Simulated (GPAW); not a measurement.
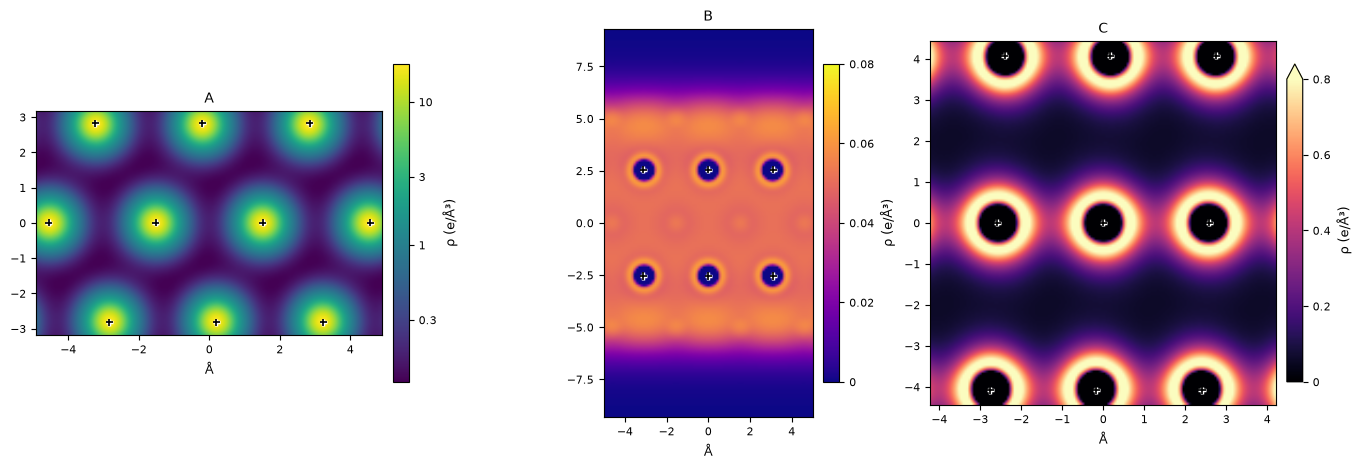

The valence charge density (pseudo) of 3 systems, each on a plane through atoms (crosses mark nuclei in the plane).

These are results of Kohn-Sham DFT of a periodic cell, PBE, GPAW PAW data sets (gpaw-data 1.2.1) in GPAW, not measurements.

System 1: Li (slab), the (010) plane of the calculation cell, a cut from vacuum to vacuum. 

```cif
data_structure
_symmetry_space_group_name_H-M 'P 1'
_symmetry_Int_Tables_number 1
_cell_length_a 3.1110
_cell_length_b 3.1110
_cell_length_c 25.1860
_cell_angle_alpha 90.000
_cell_angle_beta 90.000
_cell_angle_gamma 120.000
_cell_volume 211.10
loop_
_atom_site_label
_atom_site_type_symbol
_atom_site_fract_x
_atom_site_fract_y
_atom_site_fract_z
_atom_site_occupancy
Li1 Li 0.33333 0.66667 0.29778 1
Li2 Li 0.66667 0.33333 0.39889 1
Li3 Li 0.33333 0.66667 0.50000 1
Li4 Li 0.66667 0.33333 0.60111 1
Li5 Li 0.33333 0.66667 0.70222 1
```

System 2: As, the (011) plane of the conventional cell. Space group P-1; a cell that goes back to a database of computed crystals (as listed there, or changed since), not necessarily the ambient phase; computed pressure about 8 GPa in this cell.

```
As
1.0
    -0.32377   -0.26188   -2.54855
    -0.10062    2.58301    0.26188
     2.97948   -0.10062    0.32377
As
1
Direct
  0.50000 0.50000 0.50000
```

System 3: Cd, the (010) plane of the conventional cell. Space group P-1; a cell that goes back to a database of computed crystals (as listed there, or changed since), not necessarily the ambient phase.

Match each panel to its system.

Panel A is system 3, Cd: the plane holds Cd. Cd–Cd (3.04 Å): ρ at the midpoint is about 0.18 e/Å³. Panel B is system 1, Li: the plane holds Li. Li–Li (3.11 Å): the density is about 0.05 e/Å³ at the midpoint. Panel C is system 2, As: the plane holds As. As–As (2.58 Å): the density is about 0.42 e/Å³ at the midpoint.

Cost: 3 timed runs behind this (PBE single point) took 30 to 74 s of wall time each, on one thread of Arm Neoverse V2 or Intel Xeon Platinum 8259CL (Skylake/Cascade Lake). The hosts were shared with other jobs.
